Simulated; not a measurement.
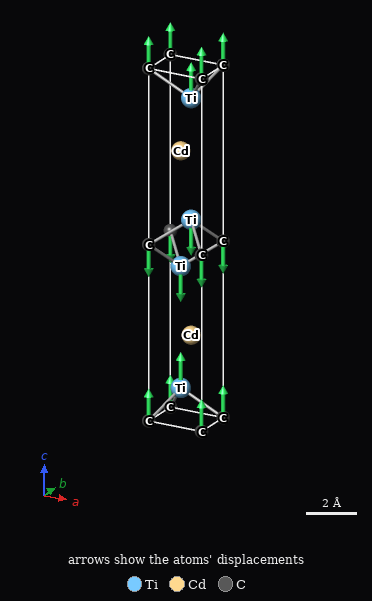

One vibrational mode of crystalline Ti$_{2}$CdC at the zone centre. Displacements are drawn as green arrows; their common scale and sign are arbitrary. The picture is a ball-and-stick view of the cell of the calculation, seen slightly off an axis. Only the shorter bonds are drawn.

Level of theory: DFT PBE, scalar-relativistic, plane waves, PAW. (plane-wave cutoff 420 eV; k-point mesh 15 × 15 × 4; occupations fermi dirac; smearing width 0.15 eV; no spin polarisation)

The frequencies depend somewhat on the k-mesh and the smearing.

> What mode is this, and where does it lie in the spectrum?

This is the B₂u mode at 15.2 meV, optical level 5 of 12, counted from below (close levels taken together), silent by symmetry (neither infrared- nor Raman-active). The Cd atoms stay at rest; all motion is along c; atoms of one kind move against one another, with no net shift of any sublattice; of the bonds it mainly stretches Cd–Ti, some lengthening while others shorten; the kinetic energy is shared as Ti 90 %, C 10 %.

Time and hardware: the PBE phonon run behind this needed 21 min (wall time) on 2 threads (processor not recorded). The program was a development build.
